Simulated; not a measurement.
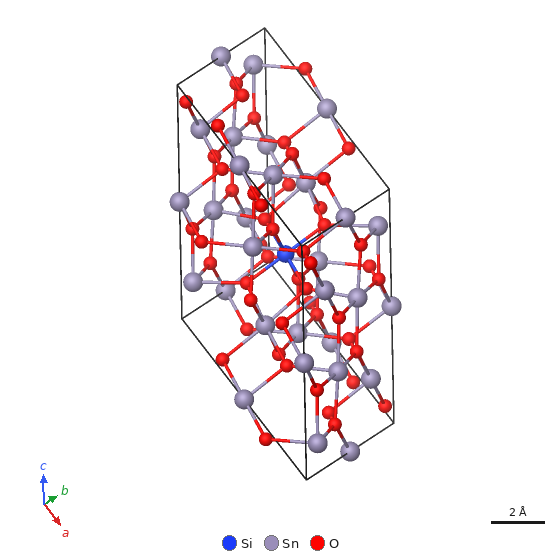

View slightly off an axis, drawn as a ball-and-stick model. Atoms at the boundary of the supercell (the box) are drawn once for each face, edge or corner they touch. The host is SnO2, in a cell of 48 sites, and the cell is neutral.

**What imperfection does the supercell contain?**

Silicon on a tin site (a substitutional impurity). It is bonded to six O in a distorted octahedral arrangement at about 1.9 Å.

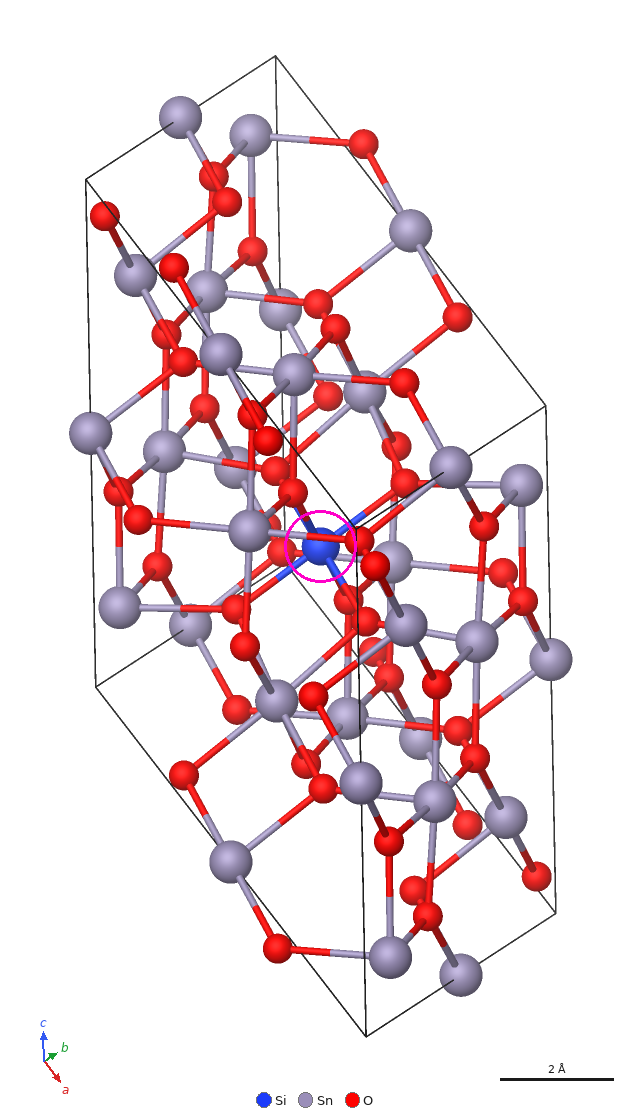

The same cell with a ring at the defect's site.

The atoms were relaxed in the host's cell with the program, DFT PBE, scalar-relativistic, plane waves, PAW.

Run time: the PBE relaxation behind this (48 atoms in its input) needed 47 s of wall time on 8 threads of Arm Neoverse V1, with a peak memory of 2.3 GiB. The machine was shared, and the program was a development build.
